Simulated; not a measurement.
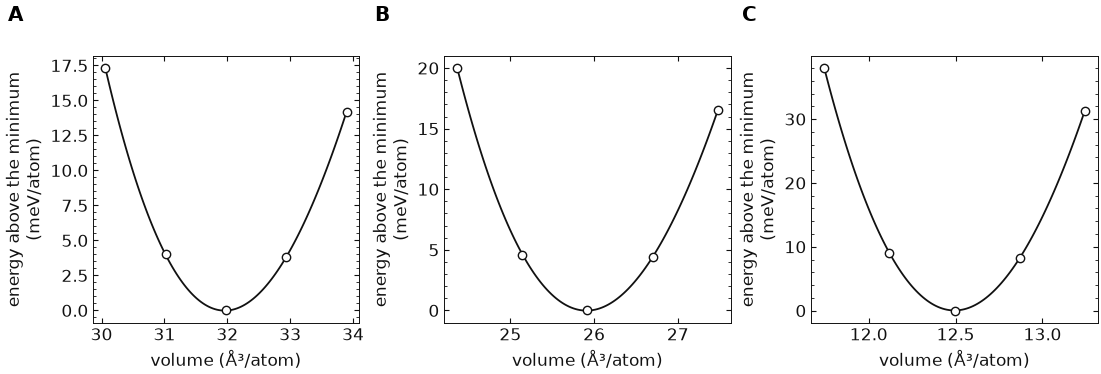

Each panel shows the energy above the minimum against volume for one of these solids: HfC, Fm-3m (No. 225); TlBi₂, P6/mmm (No. 191); YSn₃, Pm-3m (No. 221).

Calculation: third-order Birch-Murnaghan fit to density functional energies at scaled volumes of the given relaxed cell, shape and atoms relaxed at each volume (as far as symmetry leaves them free); energies count from the fitted minimum; plane waves with PAW datasets, Γ-centred k mesh. Level: r2SCAN, no spin polarisation.

Q: Match the panels to the solids.

A: A is TlBi₂ (energy above the minimum from 0.0 meV/atom to 17.3 meV/atom, V0 31.96 Å³/atom, B0 43.6 GPa); B is YSn₃ (energy above the minimum from 0.0 meV/atom to 20.0 meV/atom, V0 25.91 Å³/atom, B0 62.2 GPa); C is HfC (energy above the minimum from 0.0 meV/atom to 38.0 meV/atom, V0 12.49 Å³/atom, B0 245 GPa).

Run times: 15 of the runs behind this (inputs of 2 to 4 atoms) took 6.2 s to 2 min of wall time each (median 24 s), on one thread of Arm Neoverse V1 or Arm Neoverse V2. The hosts were shared with other jobs. The program was a development build.
